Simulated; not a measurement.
Start from this file.

```
Mg F
1.0
     4.63909    0.00000    0.00000
     0.00000    4.63909    0.00000
     0.00000    0.00000    3.06220
Mg F
2 4
Direct
  0.00000 0.00000 0.00000
  0.50000 0.50000 0.50000
  0.30339 0.30339 0.00000
  0.19661 0.80339 0.50000
  0.69661 0.69661 0.00000
  0.80339 0.19661 0.50000
```

Characterise the structure given above.

Answer. The solid is MgF2. It takes space group P4_2/mnm (No. 136) on a primitive tetragonal lattice. This arrangement goes by the name rutile. One cell contains 2 Mg, 4 F, 6 atoms in all. The Mg atoms are each bonded to six F in a distorted octahedral arrangement at 1.99 to 2.00 Å. Each F atom is coordinated by three Mg at 1.99 to 2.00 Å. The bonds build a three-dimensional framework.

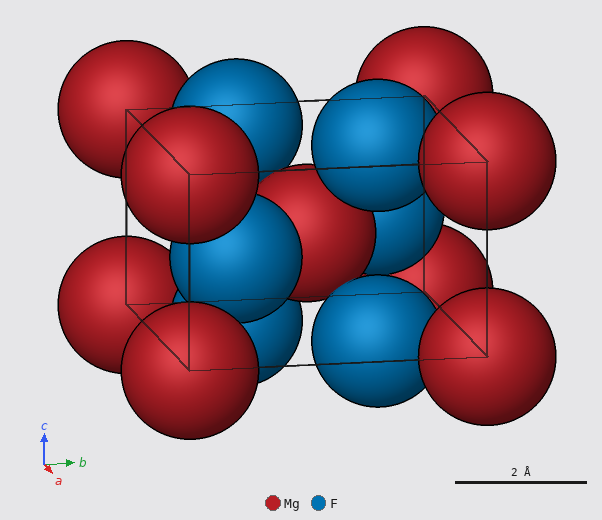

Figure: space-filling view slightly off an axis. The parallelepiped is the conventional unit cell. Colours: magnesium red, fluorine blue.

The cell started as a structure as deposited in the Crystallography Open Database. Relaxation method: DFT PBEsol, scalar-relativistic, plane waves, PAW.

Run time: the PBEsol cell relaxation behind this (6 atoms in its input) took 53 s (wall time) on 4 threads of Intel Xeon at 2.5 GHz (Skylake/Cascade Lake), with a peak memory of 0.44 GiB. The host was shared, and the program was a development build.
